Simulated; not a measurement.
**Run report: Ni2Si, field-gradient calculation (part 1 of 2)**

Ni2Si (Pnma, 12 atoms in the cell), computed with DFT, PBE, plane waves, PAW, spin-polarised.

The structure derives from an entry of the Crystallography Open Database. Some settings of this run were made unusual or wrong on purpose. Figures and captions count atoms from 1; the log counts them from 0 in places.

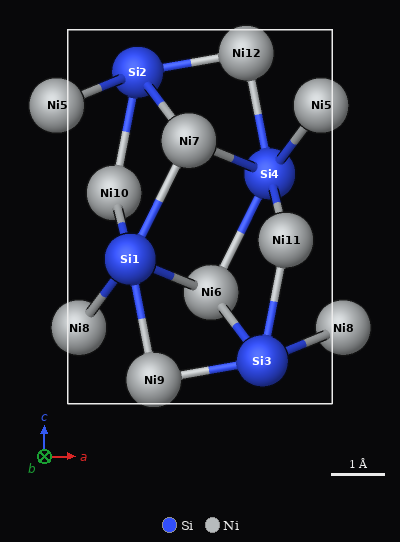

The input geometry (ball-and-stick view of the cell of the calculation, along the b axis; atoms are numbered from 1 in the order of the input).

## Outcome

| quantity | value |
| --- | --- |
| outcome | converged |
| space group (tolerance 0.01 Å) | Pnma (62) |
| electrons treated | 160 |
| free energy | −49266.3709 eV |
| Fermi energy | 17.242 eV |
| net moment of the cell | 0.00 μB |
| integrated absolute moment | 0.00 μB |
| pressure | 7.94 GPa |
| field gradient V_zz (10²¹ V/m²) | Si 1.89, Si 1.89, Si 1.89, Si 1.89, Ni −1.49, Ni −1.49, Ni −1.49, Ni −1.49 (the first 8 of 12 sites) |
| largest force (length of the vector), held atoms and coordinates included | 2.790 eV/Å |
| hardware | 4 threads of Intel Xeon @ 2.90GHz (Ice Lake), 64 GiB of memory available, shared host |
| wall time | 2 min (CPU time 7.2 min) |
| peak memory | 2.8 GiB |

## Notes

This input holds a deliberate fault: a spin that needn't suit the system (`magnetization`). It hardly changed the energy here: the run converged to that of the sound run within 1 meV per atom. The program warns: starting moments were lost or changed.

## Input
```yaml
crystal:
  lattice:
    - [4.99, 0.0, 0.0]
    - [0.0, 3.72, 0.0]
    - [0.0, 0.0, 7.06]
  atoms:
    - { symbol: Si, position: [0.236, 0.25, 0.386] }
    - { symbol: Si, position: [0.264, 0.75, 0.886] }
    - { symbol: Si, position: [0.736, 0.25, 0.114] }
    - { symbol: Si, position: [0.764, 0.75, 0.614] }
    - { symbol: Ni, position: [0.958, 0.25, 0.797], spin: 1.5 }
    - { symbol: Ni, position: [0.542, 0.75, 0.297], spin: 1.5 }
    - { symbol: Ni, position: [0.458, 0.25, 0.703], spin: 1.5 }
    - { symbol: Ni, position: [0.042, 0.75, 0.203], spin: 1.5 }
    - { symbol: Ni, position: [0.325, 0.25, 0.063], spin: 1.5 }
    - { symbol: Ni, position: [0.175, 0.75, 0.563], spin: 1.5 }
    - { symbol: Ni, position: [0.825, 0.25, 0.437], spin: 1.5 }
    - { symbol: Ni, position: [0.675, 0.75, 0.937], spin: 1.5 }
magnetization:
  spin_polarized: true
  initial_magnetization: 1
kpoints:
  mp_grid: { grid: [9, 12, 6] }
scf:
  occupations: { method: fermi_dirac, width: 0.05 }
  max_iter: 100
hamiltonian:
  xc: pbe
  pseudopotentials: { kind: paw, frozen_core: stored }
output:
  forces: true
  stress: true
  populations: true
  efg: { quadrupole_moments_barn: { Ni: 0.162 } }
```

Command:
```bash
dft run input.yaml --threads 4 --pin off --max-ram 8192MiB --backend cpu --events-out ev --progress --plain --runs-dir out
```

## What the program printed
```
Warning: where an SCF of this run starts from atoms to list the orders of its open shells, Si (sites 0, 1, 2, 3, from 0) starts with -2.00 μB on its 3p shell, in the place of the -2.75 μB that the deck gives it: its open shells can hold no more by Hund's first rule. To start from spheres of the given moment, type scf.initial_density.shell_occupations: []
Engine: dft, x86_64-unknown-linux-gnu
Pseudopotentials: kind: paw
Pseudopotential: Si, paw, valence charge 4, recommended cutoff 420 eV (normal), Si.paw
Pseudopotential: Ni, paw, valence charge 18, recommended cutoff 420 eV (normal), Ni.paw
Functional definition: PBE
  parameter kappa = 0.804
  parameter beta = 0.06672455060314922
  exchange = pbe_x(kappa = kappa, mu = beta*pi^2/3)
  correlation = pbe_c(beta = beta)
Crystal: 12 atoms, lattice volume = 131.053 Å³
Basis set: ecut = 420 eV, 2571 PW (Γ), exchange–correlation on 72×50×96 points (8 copies of the dense FFT grid, shifted against one another)
Bands: 110, of which v1, the nominal top of the filled ones, is band 80 counted from 1 (79 counted from 0)
Symmetry: 8 space group operations
Space group: Pnma (ITA 62), of the structure as read, at distance tolerance 5.1e-5 Å
Magnetic group: BNS 62.441 (UNI 539), of the structure as read, at distance tolerance 5.1e-5 Å
k-points: 140 of 648
Non-local potential: Si, projectors of the file, l = 0: 2, l = 1: 2, l = 2: 2
Non-local potential: Ni, projectors of the file, l = 0: 3, l = 1: 2, l = 2: 3, l = 3: 1
PAW form: soft (Blöchl's): semilocal exchange-correlation on the pseudo side does not see the compensation charge
PAW one-centre angular grid: Si, 110 points (default); XC on 64 Gauss nodes
PAW one-centre angular grid: Ni, 590 points (default); XC on 64 Gauss nodes
Initial density: superposition of atomic densities (chi_scale 0.1, normalization cell)
Starting moments: Σ|m| = 23 μB on 12 of 12 sites
Initial wavefunctions: pseudopotential atomic-orbital guess
Functional: x = pbe(κ = 0.804, μ = 0.2195149727645171), c = pbe(β = 0.06672455060314922)
iter 1 solved again at ethr=2.10e-3 eV; its pass at ethr=3.10e-3 eV (dr2=3.35e0 eV) is discarded
SCF iter   1: F=—  HF=-49248.084767 eV  |F-HF|=—  |Δ(HF+E_count)|=         —  Δρ=1.58e-1 (↑1.58e-1 ↓1.12e-1)  dr2=3.40e0  dr2_m=2.13e1  M=1.118 μB ∫|m|=3.520 μB  β_m=0.30  ethr=2.10e-3  ⟨swp⟩=2.4  Hψ=156319  notcnv=0
Mixer restart at iter 1: flushing history
preconditioner: auto → Kerker (q_TF=auto, 2.821 Å⁻¹)  [metal: Δε(μ)=0.005 eV  Ē_g=9.838 eV  σ=0.050 eV  W_gap=0.02  n_scr=52 (ndim 8)  ℏωp=31.8 eV  f_vac=0.000  D(μ)=6.45/eV (n_scr^D=56)]
spin=Collinear: Kerker preconditioning applied to the charge; magnetization (m = ρ↑ − ρ↓) channel mixes plain (no charge-response kernel on spin).
SCF iter   2: F=—  HF=-49252.361850 eV  |F-HF|=—  |Δ(HF+E_count)|=    4.28e0  Δρ=1.22e-1 (↑9.00e-2 ↓1.22e-1)  dr2=2.04e0  dr2_m=1.33e1  M=0.744 μB ∫|m|=2.585 μB  β_m=0.65  ethr=2.10e-3  ⟨swp⟩=2.2  Hψ=45474  notcnv=0
SCF iter   3: F=—  HF=-49265.966531 eV  |F-HF|=—  |Δ(HF+E_count)|=    1.36e1  Δρ=6.43e-2 (↑6.43e-2 ↓2.93e-2)  dr2=1.68e0  dr2_m=2.17e0  M=0.264 μB ∫|m|=1.061 μB  β_m=0.75  ethr=1.28e-3  ⟨swp⟩=3.9  Hψ=66982  notcnv=0  defer=2966
SCF iter   4: F=—  HF=-49266.651943 eV  |F-HF|=—  |Δ(HF+E_count)|=   6.85e-1  Δρ=2.25e-2 (↑2.25e-2 ↓2.00e-2)  dr2=1.71e0  dr2_m=3.57e-3  M=0.010 μB ∫|m|=0.035 μB  β_m=0.68  ethr=1.05e-3  ⟨swp⟩=3.0  Hψ=59459  notcnv=0  defer=5691
SCF iter   5: F=—  HF=-49266.456044 eV  |F-HF|=—  |Δ(HF+E_count)|=   1.96e-1  Δρ=1.28e-2 (↑1.24e-2 ↓1.28e-2)  dr2=5.71e-1  dr2_m=3.07e-4  M=0.009 μB ∫|m|=0.028 μB  β_m=0.54  ethr=1.05e-3  ⟨swp⟩=2.9  Hψ=45348  notcnv=0  defer=5763
SCF iter   6: F=—  HF=-49266.350489 eV  |F-HF|=—  |Δ(HF+E_count)|=   1.06e-1  Δρ=3.18e-3 (↑3.18e-3 ↓2.35e-3)  dr2=2.16e-2  dr2_m=8.32e-4  M=0.009 μB ∫|m|=0.029 μB  β_m=0.77  ethr=3.57e-4  ⟨swp⟩=2.1  Hψ=41484  notcnv=0  defer=5784
SCF iter   7: F=—  HF=-49266.368701 eV  |F-HF|=—  |Δ(HF+E_count)|=   1.82e-2  Δρ=3.17e-3 (↑1.57e-3 ↓3.17e-3)  dr2=1.71e-2  dr2_m=8.78e-4  M=-0.010 μB ∫|m|=0.025 μB  β_m=0.89  ethr=1.35e-5  ⟨swp⟩=2.0  Hψ=44042  notcnv=0  defer=5767
SCF iter   8: F=—  HF=-49266.370853 eV  |F-HF|=—  |Δ(HF+E_count)|=   2.15e-3  Δρ=2.17e-4 (↑2.17e-4 ↓2.11e-4)  dr2=1.74e-4  dr2_m=2.96e-5  M=-0.001 μB ∫|m|=0.003 μB  β_m=0.94  ethr=1.07e-5  ⟨swp⟩=2.0  Hψ=43277  notcnv=0  defer=5767
SCF iter   9: F=—  HF=-49266.370831 eV  |F-HF|=—  |Δ(HF+E_count)|=   2.21e-5  Δρ=1.05e-4 (↑7.46e-5 ↓1.05e-4)  dr2=3.30e-5  dr2_m=1.32e-6  M=0.000 μB ∫|m|=0.001 μB  β_m=0.97  ethr=1.09e-7  ⟨swp⟩=2.3  Hψ=44133  notcnv=0  defer=5767
SCF iter  10: F=—  HF=-49266.370871 eV  |F-HF|=—  |Δ(HF+E_count)|=   4.05e-5  Δρ=2.15e-5 (↑1.85e-5 ↓2.15e-5)  dr2=1.28e-6  dr2_m=2.86e-8  M=-0.000 μB ∫|m|=0.000 μB  β_m=0.99  ethr=2.06e-8  ⟨swp⟩=2.2  Hψ=40773  notcnv=0  defer=5767
SCF iter  11: F=—  HF=-49266.370872 eV  |F-HF|=—  |Δ(HF+E_count)|=   5.11e-7  Δρ=2.42e-5 (↑2.38e-5 ↓2.42e-5)  dr2=2.18e-6  dr2_m=2.07e-10  M=0.000 μB ∫|m|=0.000 μB  β_m=0.99  ethr=7.98e-10  ⟨swp⟩=1.4  Hψ=37275  notcnv=0  defer=5767
SCF iter  12: F=—  HF=-49266.370871 eV  |F-HF|=—  |Δ(HF+E_count)|=   2.40e-7  Δρ=1.95e-6 (↑1.95e-6 ↓1.84e-6)  dr2=2.03e-8  dr2_m=2.23e-11  M=-0.000 μB ∫|m|=0.000 μB  β_m=0.93  ethr=7.98e-10  ⟨swp⟩=2.0  Hψ=39314  notcnv=0  defer=5767
SCF iter  13: F=—  HF=-49266.370871 eV  |F-HF|=—  |Δ(HF+E_count)|=   7.76e-9  Δρ=5.28e-6 (↑5.28e-6 ↓5.07e-6)  dr2=1.14e-7  dr2_m=3.02e-11  M=-0.000 μB ∫|m|=0.000 μB  β_m=0.97  ethr=1.27e-11  ⟨swp⟩=2.1  Hψ=49479  notcnv=0  defer=5767
SCF iter  14: F=-49266.370871 eV  HF=-49266.370871 eV  |F-HF|=2.46e-8  |Δ(HF+E_count)|=   6.13e-9  Δρ=2.45e-6 (↑2.45e-6 ↓2.44e-6)  dr2=2.49e-8  dr2_m=2.53e-12  M=-0.000 μB ∫|m|=0.000 μB  ethr=1.27e-11  ⟨swp⟩=7.9  Hψ=147008  notcnv=0
SCF 1 converged in 14 iterations: F = -49266.370871 eV  dr2 = 2.49e-8
  greatest PAW one-centre occupation: 1.001 electrons in one spin orbital (limit 2), on the Ni atom at site 10 (counted from 0), in its partial waves of l = 1
```

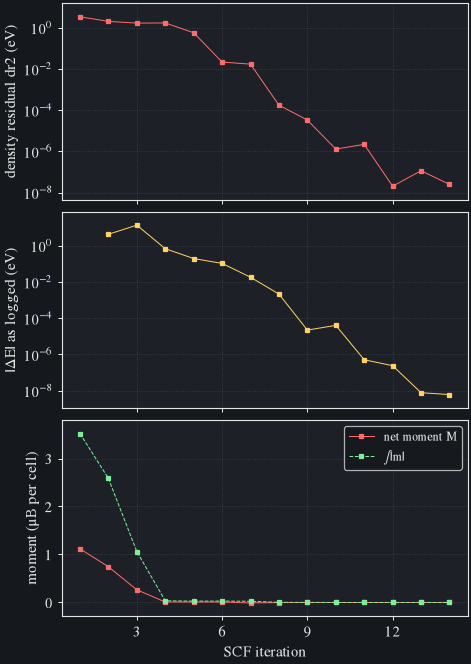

Convergence of the self-consistent field: density residual dr2, size of the energy change and magnetic moment against the SCF iteration. The residual comes down, with one marked jump up, by a factor of about 6, at step 13. The net moment goes from 1.1 to 0.0 μB per cell, and ∫|m| falls to zero.

```
WARN: the starting moments were not kept: the SCF closed with an absolute magnetisation of 2.8e-6 μB, where they sum to 23 μB in size (12 sites). That is at most 0.1 of that sum. Measured as dr2_m measures the in/out step, that magnetisation stands 2.4e-12 eV from none, at or under the dr2_threshold of 1.0e-7 eV: it is no larger than a step whose dr2_m would equal this threshold. The system may hold no moment; this SCF shows only that its start led to no more than that. To try another start: raise the starting moments (crystal.atoms[].spin, magnetization.per_species, magnetization.initial_magnetization, or on a non-collinear deck that types none of these the spinor_matrix: blocks that start its atoms; where the total moment is fixed, keep their sum and leave initial_magnetization as it is; typed ones take the place of any that the run laid by itself, positive ones on a crystal's lanthanoids without a Hubbard term where scf.initial_density.shell_occupations: [] is typed) or, if the notice of its spin-set hold's release reads "site moments contracting" or "site moments show no strong build", lengthen the hold (scf.mixing.spin_hold: { on: { confirm: 4 } }). Each may lead to a state that holds a moment. A second SCF, from the converged charge density, with the starting moments and any scf.initial_density.shell_occupations laid on it anew, would have followed, and was not run: the deck does not ask for one (magnetization.retry_lost_moments is false, the default). To let it run, set magnetization.retry_lost_moments: true and run the deck again, where that key's refused combinations let it; where memory then withholds it, that run's warning says so.
SCF converged after 14 iterations
Magnetization: -0.0000 μB (80.0000 up, 80.0000 down)
Absolute magnetization: 0.0000 μB (∫|ρ↑−ρ↓|, with the PAW one-centre terms)
Spin contamination: 0.0000 ħ² per cell (⟨S²⟩ above its minimum at these occupations)
Per-site moments (μB) at R_I (Å): [(1.7087860153270108e-8, 0.8589308918210933), (1.7087860055931477e-8, 0.858930891821093), (1.7087860395898874e-8, 0.858930891821093), (1.7087860278000434e-8, 0.858930891821093), (-3.906252232270593e-7, 1.0159526206254035), (-3.906252230208512e-7, 1.0159526206254033), (-3.9062522302230993e-7, 1.0159526206254035), (-3.9062522322518125e-7, 1.0159526206254033), (-1.1495802951042247e-7, 0.858930891821093), (-1.1495802969114384e-7, 0.858930891821093), (-1.1495802938049759e-7, 0.8589308918210933), (-1.1495802970460873e-7, 0.858930891821093)]
Free energy (F): -49266.370871 eV
Harris-Foulkes:  -49266.370871 eV  (|F-HF|=2.46e-8)
Internal energy: -49266.320613 eV  (E = F + TS)
E sigma→0 (E₀):  -49266.345742 eV
Entropy (-TS):   -0.050259 eV (-4.188 meV/atom)
Fermi energy:    17.242209 eV
--- Per-component energies (eV) ---
  E_band       = -2306.228971
  E_kinetic    = 2463.125697
  E_local      = -31803.630346  (includes V_loc(G=0)·N_el)
  E_nonlocal   = 5200.321987
  E_hartree    = 13581.504537
  E_xc         = -913.590386
  E_vxc        = -1081.413810  (∫ρ·V_xc dr)
  E_paw        = -15107.824149  (= ΣΔE_a)
  E_vpaw       = -4247.654180  (= ΣTr[D̂ρ^β])
  E_aug_tail   = 0.004051  (compensation charges beyond the density's cutoff)
  E_ewald      = -22686.232005
  E_smearing   = -0.050259  (= −TS)
  E_closure    = 0.000000  (closes the sum)
  Σ components = -49266.370871   (vs F -49266.370871, Δ=0.00e0)
```
